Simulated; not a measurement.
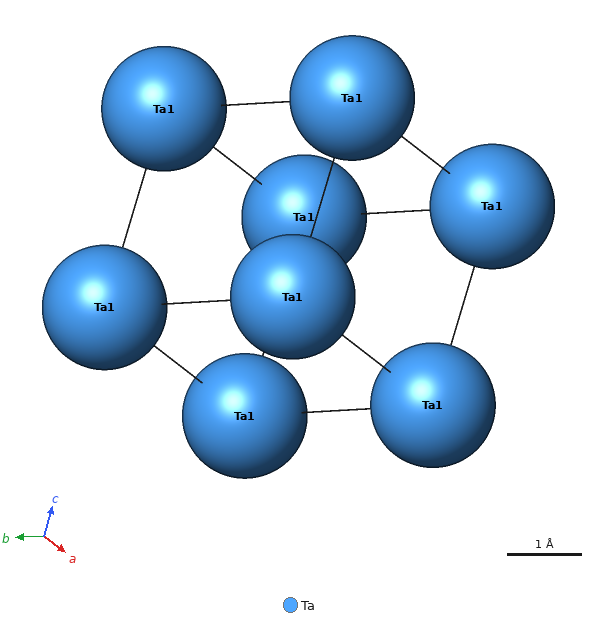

Fig. 1: The structure (spheres-only view of the cell of the calculation, seen at an oblique angle; atoms are numbered from 1 in the order of the input). An atom can appear more than once, as a periodic image.

# Single-point calculation of Ta

- system: Ta (I4/mmm, 1 atom in the cell)
- method: DFT PBE, scalar-relativistic, plane waves, PAW, no spin polarisation

The structure derives from an entry of the Crystallography Open Database. It belongs to a series of runs on one base structure; here: strain +0.000 along x and y, -0.040 along z, atoms carried along. Figures and captions count atoms from 1; the log counts them from 0 in places.

**Output**
```
Engine: dft, x86_64-unknown-linux-gnu
Pseudopotentials: kind: paw
Pseudopotential: Ta, paw, valence charge 13, recommended cutoff 420 eV (normal), Ta.paw
Functional definition: PBE
  parameter kappa = 0.804
  parameter beta = 0.06672455060314922
  exchange = pbe_x(kappa = kappa, mu = beta*pi^2/3)
  correlation = pbe_c(beta = beta)
Crystal: 1 atoms, lattice volume = 17.546 Å³
Basis set: ecut = 420 eV, 353 PW (Γ), exchange–correlation on 40×40×40 points (8 copies of the dense FFT grid, shifted against one another)
Bands: 11, of which v1, the nominal top of the filled ones, is band 7 counted from 1 (6 counted from 0)
Symmetry: 16 space group operations
Space group: I4/mmm (ITA 139), of the structure as read, at distance tolerance 2.6e-5 Å
k-points: 1330 of 17576
Non-local potential: Ta, projectors of the file, l = 0: 3, l = 1: 2, l = 2: 2, l = 3: 1
PAW form: soft (Blöchl's): semilocal exchange-correlation on the pseudo side does not see the compensation charge
PAW one-centre angular grid: Ta, 590 points (default); XC on 64 Gauss nodes
Initial density: superposition of atomic densities (neutral atoms: chi_scale 0, normalization atom), corrected by the library's trained network
Initial wavefunctions: pseudopotential atomic-orbital guess
Functional: x = pbe(κ = 0.804, μ = 0.2195149727645171), c = pbe(β = 0.06672455060314922)
SCF iter   1: F=—  HF=-9932.231100 eV  |F-HF|=—  |Δ(HF+E_count)|=         —  Δρ=2.20e-3  dr2=2.36e-4  ethr=1.77e-3  ⟨swp⟩=5.1  Hψ=79857  notcnv=0
preconditioner: auto → none  [metal: Δε(μ)=0.012 eV  Ē_g=8.533 eV  σ=0.150 eV  W_gap=0.05  n_scr=0 (ndim 8)  ℏωp=19.8 eV  f_vac=0.000  D(μ)=1.31/eV (n_scr^D=12)]
SCF iter   2: F=—  HF=-9932.230990 eV  |F-HF|=—  |Δ(HF+E_count)|=   1.10e-4  Δρ=1.01e-3  dr2=4.46e-5  ethr=1.82e-6  ⟨swp⟩=2.3  Hψ=32800  notcnv=0
SCF iter   3: F=—  HF=-9932.231054 eV  |F-HF|=—  |Δ(HF+E_count)|=   6.37e-5  Δρ=1.80e-4  dr2=1.35e-6  ethr=3.43e-7  ⟨swp⟩=2.3  Hψ=17783  notcnv=0
iter 4 did not close the SCF: its close was put off for the readings that it lacked (scf_convergence_deferred on its scf_iter line)
SCF iter   4: F=-9932.231055 eV  HF=-9932.231055 eV  |F-HF|=1.18e-8  |Δ(HF+E_count)|=   1.67e-6  Δρ=2.03e-5  dr2=2.87e-8  ethr=1.04e-8  ⟨swp⟩=2.3  Hψ=22988  notcnv=0
iter 5 did not close the SCF: its close was put off for the readings that it lacked (scf_convergence_deferred on its scf_iter line)
SCF iter   5: F=-9932.231055 eV  HF=-9932.231055 eV  |F-HF|=7.53e-10  |Δ(HF+E_count)|=   4.72e-9  Δρ=6.74e-6  dr2=1.91e-9  ethr=2.21e-10  ⟨swp⟩=2.5  Hψ=19914  notcnv=0
SCF iter   6: F=-9932.231055 eV  HF=-9932.231055 eV  |F-HF|=1.82e-12  |Δ(HF+E_count)|=  5.73e-10  Δρ=4.45e-7  dr2=8.00e-12  ethr=1.47e-11  ⟨swp⟩=5.5  Hψ=67231  notcnv=0
SCF 1 converged in 6 iterations: F = -9932.231055 eV  dr2 = 8.00e-12
  greatest PAW one-centre occupation: 1.000 electrons in one spin orbital (limit 2), on the Ta atom at site 0 (counted from 0), in its partial waves of l = 0
SCF converged after 6 iterations
Free energy (F): -9932.231055 eV
Harris-Foulkes:  -9932.231055 eV  (|F-HF|=1.82e-12)
Internal energy: -9932.216287 eV  (E = F + TS)
E sigma→0 (E₀):  -9932.223671 eV
Entropy (-TS):   -0.014769 eV (-14.769 meV/atom)
Fermi energy:    19.204989 eV
--- Per-component energies (eV) ---
  E_band       = -95.745411
  E_kinetic    = 367.232288
  E_local      = -532.534507  (includes V_loc(G=0)·N_el)
  E_nonlocal   = 15.213941
  E_hartree    = 186.134678
  E_xc         = -218.904854
  E_vxc        = -204.643475  (∫ρ·V_xc dr)
  E_paw        = -8396.874033  (= ΣΔE_a)
  E_vpaw       = -113.283196  (= ΣTr[D̂ρ^β])
  E_aug_tail   = 0.000144  (compensation charges beyond the density's cutoff)
  E_ewald      = -1352.483944
  E_smearing   = -0.014769  (= −TS)
  E_closure    = 0.000000  (closes the sum)
  Σ components = -9932.231055   (vs F -9932.231055, Δ=0.00e0)
--- Forces (eV/Å), atoms counted from 1 ---
  atom   1  Ta    -0.00000000     0.00000000     0.00000000
  max |Σ_I F_I| component: 8.63e-32 eV/Å
--- Stress (GPa, compression-positive) ---
        7.332844       0.000000       0.000000
        0.000000       7.332844       0.000000
        0.000000       0.000000      12.178425
  P = ⅓ Tr σ = 8.9480 GPa (89.480 kbar)
--- Band table (eV; the first three rows and the last of 1330) ---
  k-point 0: bands = ["-47.8036", "-13.7204", "-13.7204", "-13.7101", "11.2047", "19.5879", "20.1357", "20.1357", "22.9054", "23.6677", "33.6959"]
  k-point 1: bands = ["-47.8017", "-13.7408", "-13.7201", "-13.7159", "11.2713", "19.5824", "20.0946", "20.2014", "22.8306", "23.6599", "33.7607"]
  k-point 2: bands = ["-47.7964", "-13.8005", "-13.7328", "-13.7194", "11.4676", "19.5589", "19.9760", "20.3975", "22.6392", "23.6390", "33.9418"]
  k-point 1329: bands = ["-47.5779", "-14.6412", "-14.6412", "-14.5299", "15.1787", "15.2984", "26.2075", "26.2075", "26.3817", "27.7052", "27.7052"]
```

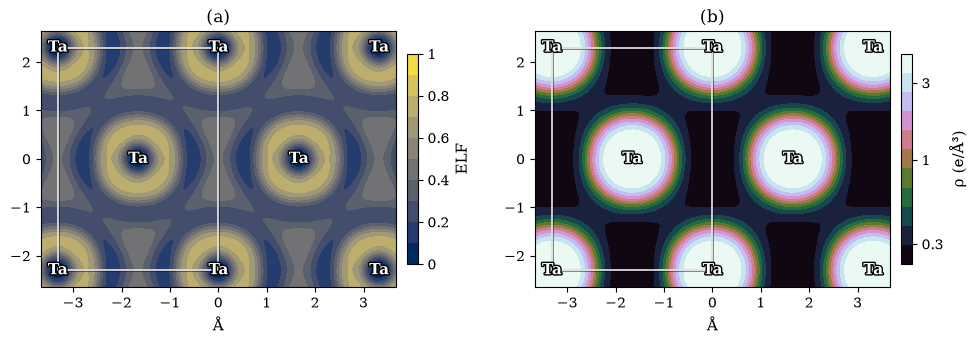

Fig. 2: (a) ELF; (b) valence pseudo-density on the (101̄) plane of the conventional cell. Atoms in the plane: Ta. Ta–Ta (2.84 Å): the density is about 0.32 e/Å³ at the midpoint; the ELF is about 0.30 at the midpoint; no localised pair between them. Away from the nuclei the density in this plane falls to 0.23 e/Å³ at its lowest. The strong features right at Ta lie inside the PAW spheres (semicore, d or f shells) and say nothing about bonding. The fields are those of the smooth PAW valence density.

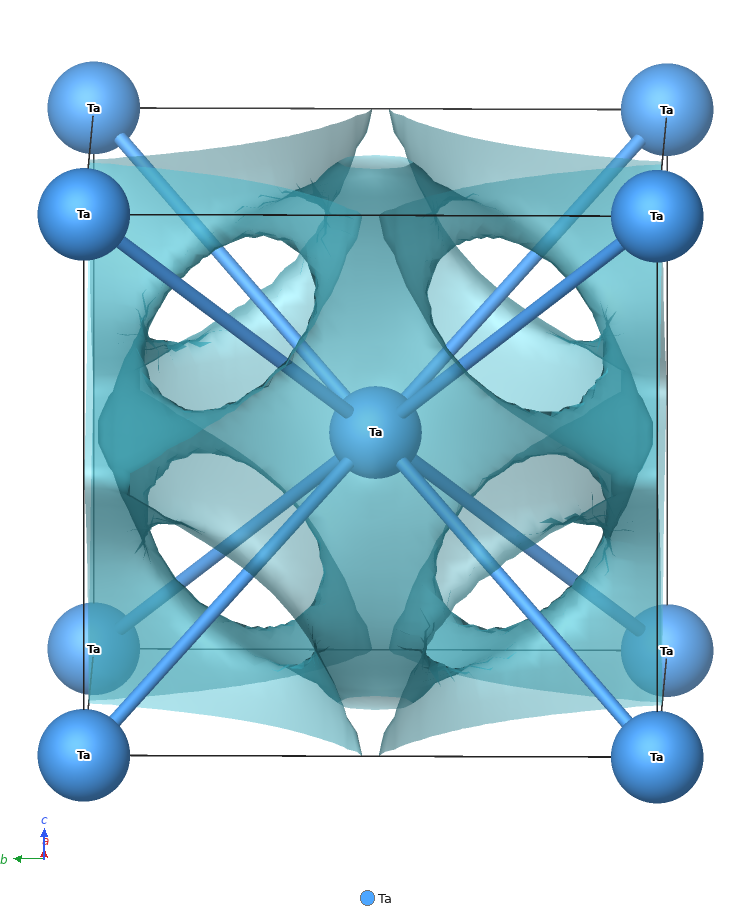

Fig. 3: Isosurface of the electron localisation function at 0.4 (cyan), seen at an oblique angle. Core shells and regions of very low density are left out. Sticks mark near contacts. The outline is the cell set on symmetry axes. Along the contacts the grid gives the following. Ta–Ta (2.84 Å): the ELF is about 0.30 at the midpoint; no shared electron pair.

The run was set up as follows.

**The input**
```yaml
crystal:
  lattice:
    - [-1.6593948201, 1.6593948201, 1.5930190273]
    - [1.6593948201, -1.6593948201, 1.5930190273]
    - [1.6593948201, 1.6593948201, -1.5930190273]
  atoms:
    - { symbol: Ta, position: [0.0, 0.0, 0.0] }
basis:
  ecutwfc: 420
kpoints:
  mp_grid: { grid: [26, 26, 26] }
hamiltonian:
  xc: pbe
scf:
  occupations: { method: gaussian, width: 0.15 }
output:
  forces: true
  stress: true
  eigenvalues: true
  write_density: true
  write_potential: true
  elf: true
  volumetric_format: npy
```

Launch command:
```bash
dft run input.yaml --threads 2 --pin off --max-ram 5120MiB --backend cpu --events-out ev --progress --plain --runs-dir out
```

**Key numbers**

| quantity | value |
| --- | --- |
| outcome | converged |
| space group (tolerance 0.01 Å) | I4/mmm (139) |
| electrons treated | 13 |
| free energy | −9932.2311 eV |
| Fermi energy | 19.205 eV |
| gap on the k-point mesh | none (metallic) |
| pressure | 8.95 GPa |
| largest force (length of the vector) | under 0.001 eV/Å |
| hardware | 2 threads of Intel Xeon @ 2.50GHz (Skylake/Cascade Lake), 189 GiB of memory available, shared host |
| wall time | 18 s (CPU time 35 s) |
| peak memory | 0.56 GiB |

Spin–orbit coupling is left out, which matters for Ta. The cell is under a pressure of 8.9 GPa at this level, so it is not at its volume of zero pressure.
